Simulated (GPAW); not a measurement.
# AlPt (Pm-3m) in GPAW: single point with GLLB-SC

Aim: the single point of AlPt with GLLB-SC.

Everything below comes from runs of GPAW 26.7.0. Logs are shortened: lines on timing, memory, paths and dates and some standing lists are left out, and cuts for length are marked. The log counts tension as positive stress, the text compression.

### Step 1. The crystal as given

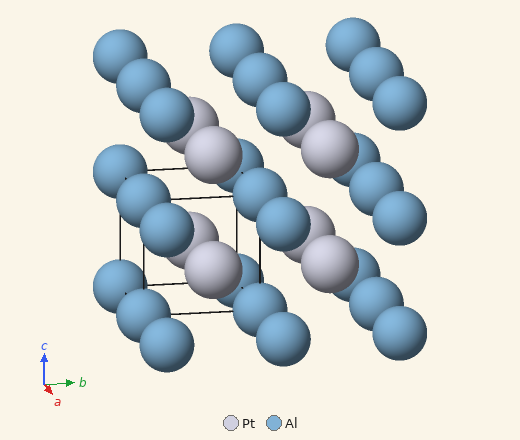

The structure, seen slightly off an axis (platinum light grey, aluminium light blue).

Measurements of this composition are mostly on another form, of space group No. 198.

### Step 2. Single point, GLLB-SC

run.py reads:

```python
from ase.dft.bandgap import bandgap
from ase.io import read, write
from gpaw import GPAW, PW

atoms = read('AlPt.cif')

calc = GPAW(mode=PW(500),
            xc='GLLBSC',
            kpts={'size': (7, 7, 7), 'gamma': True},
            occupations={'name': 'fermi-dirac', 'width': 0.05},
            nbands=20,
            maxiter=120,
            txt='gpaw.txt')
atoms.calc = calc
energy = atoms.get_potential_energy()
calc.write('gs.gpw')
write('result.traj', atoms)
print('Fermi level:', round(calc.get_fermi_level(), 4), 'eV')
print(f'Gap: {bandgap(calc)[0]:.4f} eV, direct: {bandgap(calc, direct=True)[0]:.4f} eV')
```

AlPt.cif reads:

```cif
data_AlPt
_cell_length_a 3.09154600
_cell_length_b 3.09154600
_cell_length_c 3.09154600
_cell_angle_alpha 90.00000000
_cell_angle_beta 90.00000000
_cell_angle_gamma 90.00000000
_space_group_name_H-M_alt 'P1'
_space_group_name_Hall 'P 1'
_space_group_IT_number 1
loop_
_space_group_symop_operation_xyz
'x,y,z'
loop_
_atom_site_label
_atom_site_type_symbol
_atom_site_symmetry_multiplicity
_atom_site_Wyckoff_symbol
_atom_site_fract_x
_atom_site_fract_y
_atom_site_fract_z
_atom_site_occupancy
Pt1 Pt 1 a 0.5000000000 0.5000000000 0.5000000000 1
Al1 Al 1 a 0.0000000000 0.0000000000 0.0000000000 1
```

Potentials or basis: the program's PAW data sets (release 1.2.1) made for this functional, pw.

Started as:

```console
> OMP_NUM_THREADS=1 python run.py
```

gpaw.txt:

```text
___ ___ ___ _ _ _
 |   |   |_  | | | |
 | | | | | . | | | |
 |__ |  _|___|_____|  26.7.0
 |___|_|

Input parameters:
  kpts: {gamma: True,
         size: (7, 7, 7)}
  maxiter: 120
  mode: {ecut: 500.0,
         name: pw}
  nbands: 20
  occupations: {name: fermi-dirac,
                width: 0.05}
  xc: GLLBSC

System changes: positions, numbers, cell, pbc, initial_charges, initial_magmoms

Initialize ...

species:
  Pt:
    name:    Platinum
    Z:       78.0
    valence: 16
    core:    62
    charge:  0.0  # [|e|]
    compensation charges:
      type: gauss
      rc: 0.41  # [Å]
      lmax: 2
    cutoffs:
      filter: 2.26  # [Å]
      core: 2.26  # [Å]
    projectors
    | kind |    occ | energy [eV] | rcut [Å] |
    |------|--------|-------------|----------|
    |   6s |  1.000 |      -8.677 |    1.307 |
    |   5p |  6.000 |     -58.996 |    1.371 |
    |   6p |  0.000 |      -2.754 |    1.371 |
    |   5d |  9.000 |      -9.406 |    1.307 |
    |    s |        |      18.535 |    1.307 |
    |    d |        |      17.806 |    1.307 |

    Using partial waves for Pt as LCAO basis

  Al:
    name:    Aluminium
    Z:       13.0
    valence: 3
    core:    10
    charge:  0.0  # [|e|]
    compensation charges:
      type: gauss
      rc: 0.34  # [Å]
      lmax: 2
    cutoffs:
      filter: 1.91  # [Å]
      core: 2.36  # [Å]
    projectors
    | kind |    occ | energy [eV] | rcut [Å] |
    |------|--------|-------------|----------|
    |   3s |  2.000 |      -7.950 |    1.085 |
    |   3p |  1.000 |      -3.225 |    1.085 |
    |    s |        |      19.261 |    1.085 |
    |    p |        |      23.986 |    1.085 |
    |    d |        |       0.000 |    1.085 |

    Using partial waves for Al as LCAO basis

Reference energy: -506828.121260  # eV

Spin-paired calculation

Convergence criteria:
 Maximum [total energy] change in last 3 cyles: 0.0005 eV / valence electron
 Maximum integral of absolute [dens]ity change: 0.0001 electrons / valence electron
 Maximum integral of absolute [eigenst]ate change: 4e-08 eV^2 / valence electron
 Maximum number of scf [iter]ations: 120
 (Square brackets indicate name in SCF output, whereas a 'c' in
 the SCF output indicates the quantity has converged.)

Symmetries present (total): 48

  ( 1  0  0)  ( 1  0  0)  ( 1  0  0)  ( 1  0  0)  ( 1  0  0)  ( 1  0  0)
  ( 0  1  0)  ( 0  1  0)  ( 0  0  1)  ( 0  0  1)  ( 0  0 -1)  ( 0  0 -1)
  ( 0  0  1)  ( 0  0 -1)  ( 0  1  0)  ( 0 -1  0)  ( 0  1  0)  ( 0 -1  0)

  ( 1  0  0)  ( 1  0  0)  ( 0  1  0)  ( 0  1  0)  ( 0  1  0)  ( 0  1  0)
  ( 0 -1  0)  ( 0 -1  0)  ( 1  0  0)  ( 1  0  0)  ( 0  0  1)  ( 0  0  1)
  ( 0  0  1)  ( 0  0 -1)  ( 0  0  1)  ( 0  0 -1)  ( 1  0  0)  (-1  0  0)

  ( 0  1  0)  ( 0  1  0)  ( 0  1  0)  ( 0  1  0)  ( 0  0  1)  ( 0  0  1)
  ( 0  0 -1)  ( 0  0 -1)  (-1  0  0)  (-1  0  0)  ( 1  0  0)  ( 1  0  0)
  ( 1  0  0)  (-1  0  0)  ( 0  0  1)  ( 0  0 -1)  ( 0  1  0)  ( 0 -1  0)

  ( 0  0  1)  ( 0  0  1)  ( 0  0  1)  ( 0  0  1)  ( 0  0  1)  ( 0  0  1)
  ( 0  1  0)  ( 0  1  0)  ( 0 -1  0)  ( 0 -1  0)  (-1  0  0)  (-1  0  0)
  ( 1  0  0)  (-1  0  0)  ( 1  0  0)  (-1  0  0)  ( 0  1  0)  ( 0 -1  0)

  ( 0  0 -1)  ( 0  0 -1)  ( 0  0 -1)  ( 0  0 -1)  ( 0  0 -1)  ( 0  0 -1)
  ( 1  0  0)  ( 1  0  0)  ( 0  1  0)  ( 0  1  0)  ( 0 -1  0)  ( 0 -1  0)
  ( 0  1  0)  ( 0 -1  0)  ( 1  0  0)  (-1  0  0)  ( 1  0  0)  (-1  0  0)

  ( 0  0 -1)  ( 0  0 -1)  ( 0 -1  0)  ( 0 -1  0)  ( 0 -1  0)  ( 0 -1  0)
  (-1  0  0)  (-1  0  0)  ( 1  0  0)  ( 1  0  0)  ( 0  0  1)  ( 0  0  1)
  ( 0  1  0)  ( 0 -1  0)  ( 0  0  1)  ( 0  0 -1)  ( 1  0  0)  (-1  0  0)

  ( 0 -1  0)  ( 0 -1  0)  ( 0 -1  0)  ( 0 -1  0)  (-1  0  0)  (-1  0  0)
  ( 0  0 -1)  ( 0  0 -1)  (-1  0  0)  (-1  0  0)  ( 0  1  0)  ( 0  1  0)
  ( 1  0  0)  (-1  0  0)  ( 0  0  1)  ( 0  0 -1)  ( 0  0  1)  ( 0  0 -1)

  (-1  0  0)  (-1  0  0)  (-1  0  0)  (-1  0  0)  (-1  0  0)  (-1  0  0)
  ( 0  0  1)  ( 0  0  1)  ( 0  0 -1)  ( 0  0 -1)  ( 0 -1  0)  ( 0 -1  0)
  ( 0  1  0)  ( 0 -1  0)  ( 0  1  0)  ( 0 -1  0)  ( 0  0  1)  ( 0  0 -1)

343 k-points: 7 x 7 x 7 Monkhorst-Pack grid
20 k-points in the irreducible part of the Brillouin zone
       k-points in crystal coordinates                weights
   0:     0.00000000    0.00000000    0.00000000          1/343
   1:     0.14285714    0.00000000    0.00000000          6/343
   2:     0.14285714    0.14285714    0.00000000         12/343
   3:     0.14285714    0.14285714    0.14285714          8/343
   4:     0.28571429    0.00000000    0.00000000          6/343
   5:     0.28571429    0.14285714    0.00000000         24/343
   6:     0.28571429    0.14285714    0.14285714         24/343
   7:     0.28571429    0.28571429    0.00000000         12/343
   8:     0.28571429    0.28571429    0.14285714         24/343
   9:     0.28571429    0.28571429    0.28571429          8/343
          ...
  19:     0.42857143    0.42857143    0.42857143          8/343

Wave functions: Plane wave expansion
  Cutoff energy: 500.000 eV
  Number of coefficients (min, max): 738, 764
  Pulay-stress correction: 0.000000 eV/Ang^3 (de/decut=0.000000)
  Using FFTW library
  ScaLapack parameters: grid=1x1, blocksize=None
  Wavefunction extrapolation:
    Improved wavefunction reuse through dual PAW basis

Occupation numbers: Fermi-Dirac:
  width: 0.0500  # eV

Eigensolver
   Davidson(niter=2)

Densities:
  Coarse grid: 16*16*16 grid
  Fine grid: 32*32*32 grid
  Total Charge: 0.000000

Density mixing:
  Method: separate
  Backend: msr1
  Linear mixing parameter: 0.05
  old densities: 10
  Width of damping distribution: 1.1
  Damping of long wavelength oscillations: 20

Hamiltonian:
  XC and Coulomb potentials evaluated on a 32*32*32 grid
  Using the GLLBSC Exchange-Correlation functional
  External potential:
    NoExternalPotential

XC parameters: GLLBSC functional being used consists of
  -----------------------------------------------------------------------
  | Weight | Module     | Description                                   |
  -----------------------------------------------------------------------
  |  1.000 | SCREENING  | GGA_X_PBE_SOL with 2 nearest neighbor stencil |
  |  1.000 | RESPONSE   | eps=0.0500 eV                                 |
  |  1.000 | XC         | GGA_C_PBE_SOL with 2 nearest neighbor stencil |
  -----------------------------------------------------------------------

Number of atoms: 2
Number of atomic orbitals: 16
Number of bands in calculation: 20
Number of valence electrons: 19
Bands to converge: occupied

... initialized

Initializing position-dependent things.

Density initialized from atomic densities
Creating initial wave functions:
  16 bands from LCAO basis set
  4 bands from random numbers

   .-------.
  /|       |
 * |       |
 | |  Pt   |
 | .-------.
 |/       /
 Al------*

Atomic positions and initial magnetic moments

Positions:
   0 Pt     1.545773    1.545773    1.545773    ( 0.0000,  0.0000,  0.0000)
   1 Al     0.000000    0.000000    0.000000    ( 0.0000,  0.0000,  0.0000)

Unit cell:
           periodic     x           y           z      points  spacing
  1. axis:    yes    3.091546    0.000000    0.000000    16     0.1932
  2. axis:    yes    0.000000    3.091546    0.000000    16     0.1932
  3. axis:    yes    0.000000    0.000000    3.091546    16     0.1932

  Lengths:   3.091546   3.091546   3.091546
  Angles:   90.000000  90.000000  90.000000

Effective grid spacing dv^(1/3) = 0.1932

iter:   1   -14.428771
iter:   2   -13.926021   -1.35  -1.28
iter:   3   -13.682978   -2.93  -1.42
iter:   4   -13.162062   -2.88  -1.53
iter:   5   -12.973398   -3.13  -1.92
iter:   6   -13.022401   -3.61  -2.41
iter:   7   -13.026637   -5.32  -2.43
iter:   8   -13.026471c  -4.82  -2.48
iter:   9   -13.022530c  -5.89  -2.69
iter:  10   -13.010821   -4.75  -2.76
iter:  11   -13.009338   -5.71  -3.52
iter:  12   -13.008984c  -7.16  -4.40c
iter:  13   -13.009004c  -8.16c -4.65c

Converged after 13 iterations.

Dipole moment: (0.000000, 0.000000, 0.000000) |e|*Ang

Energy contributions relative to reference atoms: (reference = -506828.121260)

Kinetic:        +46.093963
Potential:      -42.835384
External:        +0.000000
XC:             -15.651881
Entropy (-ST):   -0.003635
Local:           -0.613884
SIC:             +0.000000
--------------------------
Free energy:    -13.010822
Extrapolated:   -13.009004

GLLBSC response reference energy: 10.17942 eV (from Fermi level)

Showing only first 2 kpts
 Kpt  Band  Eigenvalues  Occupancy
  0     7      7.03391    2.00000
  0     8      7.03391    2.00000
  0     9     14.31830    0.00000
  0    10     14.31830    0.00000

  1     7      6.73199    2.00000
  1     8      7.06594    2.00000
  1     9     12.47326    0.00000
  1    10     14.94862    0.00000

Fermi level: 10.17925

No gap
No difference between direct/indirect transitions
Writing to gs.gpw (mode='')
```

Wall time 6.2 s (1 thread of Arm Neoverse V1, shared host); peak memory 0.13 GiB.

Results:

* Band gap on the k mesh, Kohn-Sham part alone: none (metal or under the smearing width)

Caveat: a model potential gives levels but no total energy.
